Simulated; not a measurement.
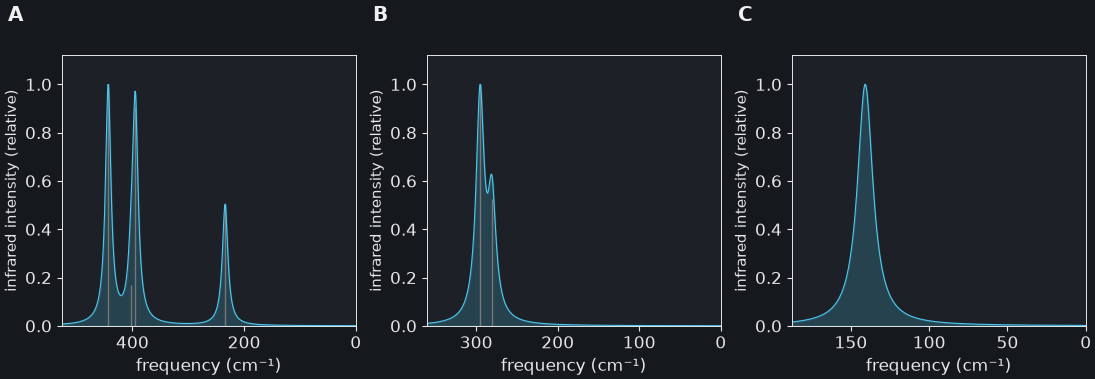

Each panel shows the infrared spectrum of the zone-centre phonons for one of these solids: LiBr, P6_3mc (No. 186), 24.5 Å³/atom; MgF₂, P4_2/mnm (No. 136), 11.0 Å³/atom; SrCl₂, Fm-3m (No. 225), 27.5 Å³/atom.

Computed with an electronic-structure code: perturbation theory at the zone centre of a relaxed insulator, optical modes (intensities summed over a level), dielectric tensors and Born charges, a negative frequency is imaginary, spin-unpolarised plane waves. Level: PBEsol.

Match the panels to the solids.

Answer. A is MgF₂ (strongest line at 443.4, highest clear line at 443.4 cm⁻¹); B is LiBr (strongest line at 295.2, highest clear line at 295.2 cm⁻¹); C is SrCl₂ (strongest line at 140.9, highest clear line at 140.9 cm⁻¹).

Timing: 3 timed runs behind this (PBEsol phonon) took 13 to 37 s of wall time each, on 2 threads of AMD EPYC 7R13 (Zen 3). The hosts were shared, so the times are rough. The program was a development build.
